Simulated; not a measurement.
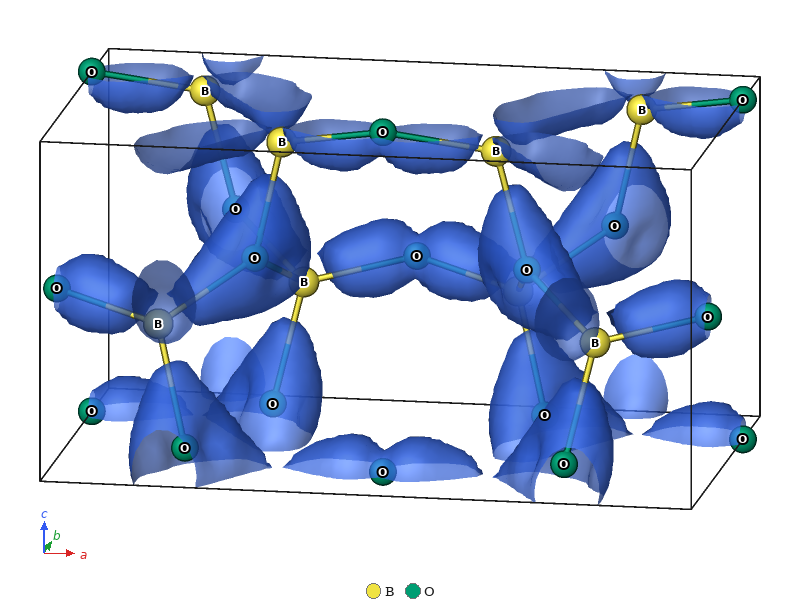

Figure. B2O3. Density of the Kohn–Sham states from −10.4 to −6.9 eV about the valence-band maximum (the lower third of the upper valence band), scaled to one electron a cell: blue surface at 0.03 1/Å³, in the conventional cell seen slightly off an axis.

Space group Cmc2_1; not relaxed (largest force 0.3 eV/Å); the calculation finds a residual pressure of about −5 GPa at this fixed cell.

Computed with an electronic-structure code, DFT LDA, scalar-relativistic, plane waves, PAW.

The plotted fields are those of the smooth pseudo-waves, so they aren't physical inside the PAW spheres.

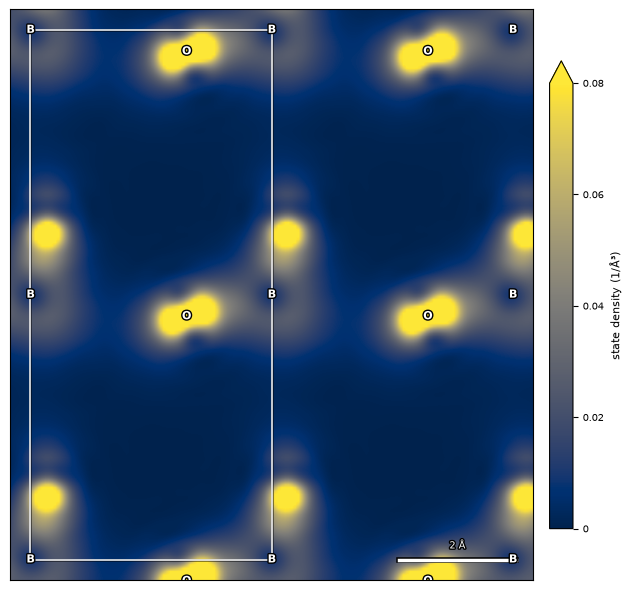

Also shown: a map on the (110) plane of the conventional cell.

**What is the character of these states?**

Löwdin projections on the PAW files' atomic orbitals give O 2p (70 %), B 2p (20 %) and B 2s (10 %). In space (atomic cells sized by Bader volumes) the density divides as O about 95 % and B little. The two measures disagree here: the projection uses a minimal set of atomic orbitals, while the spatial cells share out diffuse density by volume.

The run took 11 s on 2 threads of Arm Neoverse N1, on a shared host, peak memory 0.35 GiB.
